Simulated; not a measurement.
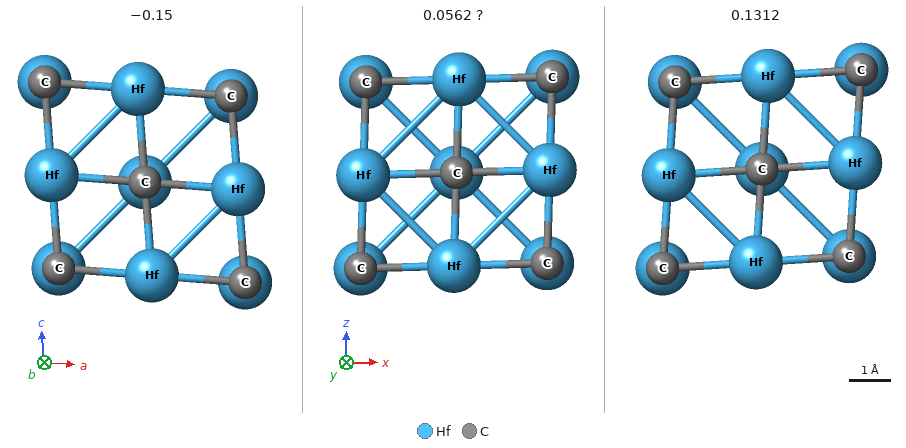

A scan of crystalline HfC (Fm-3m): the cell is strained in shear in the xz plane, with the atoms kept at their fractional coordinates. x, y and z are the Cartesian axes of the input. The picture is a ball-and-stick view of the conventional cell (4 times the calculation's cell), seen along the b axis. Lengths and directions refer to the drawn axes.

These are results of DFT PBEsol, scalar-relativistic, plane waves, PAW, not measurements. Settings: plane-wave cutoff 420 eV; k-point mesh 18 × 18 × 18; occupations gaussian; smearing width 0.15 eV; no spin polarisation. Energies (free energies at the smearing named) are counted from the cell as listed in its source, which wasn't relaxed.

| engineering shear strain | energy change (meV/atom) |
| --- | --- |
| −0.1500 | 145.4 |
| −0.0750 | 36.6 |
| 0.0000 | 0.0 |
| 0.0187 | 2.3 |
| 0.0375 | 9.2 |
| 0.0562 | ? |
| 0.0937 | 57.1 |
| 0.1125 | 82.2 |
| 0.1312 | 111.6 |

Q: Estimate the missing energy from the other rows, and compare with the calculation.

A: A straight line between the two neighbours gives 25.1 meV/atom. A cubic through the four nearest rows (0.0187, 0.0375, 0.0937, 0.1125) gives, with Lagrange weights, (−0.2985)(2.3) + (0.9991)(9.2) + (0.4982)(57.1) + (−0.1988)(82.2) = 20.6 meV/atom. The calculation gives 20.6 meV/atom, so the cubic is right to the digits shown and the straight line 4.5 meV/atom too high, as the curve bends upwards here.

The whole profile:

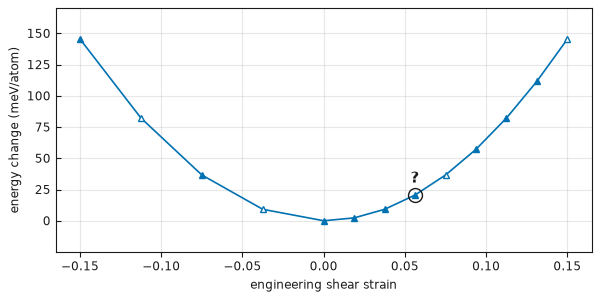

Timing: 9 of the runs behind this (PBEsol single point; inputs of 2 atoms) took 8.2 to 30 s of wall time each (median 21 s), on one thread of Arm Neoverse V1. Launch command: `dft run input.yaml --threads 1 --pin off --max-ram 2560MiB --backend cpu --events-out ev --progress --plain --runs-dir out`. The hosts were shared with other jobs. The program was a development build.
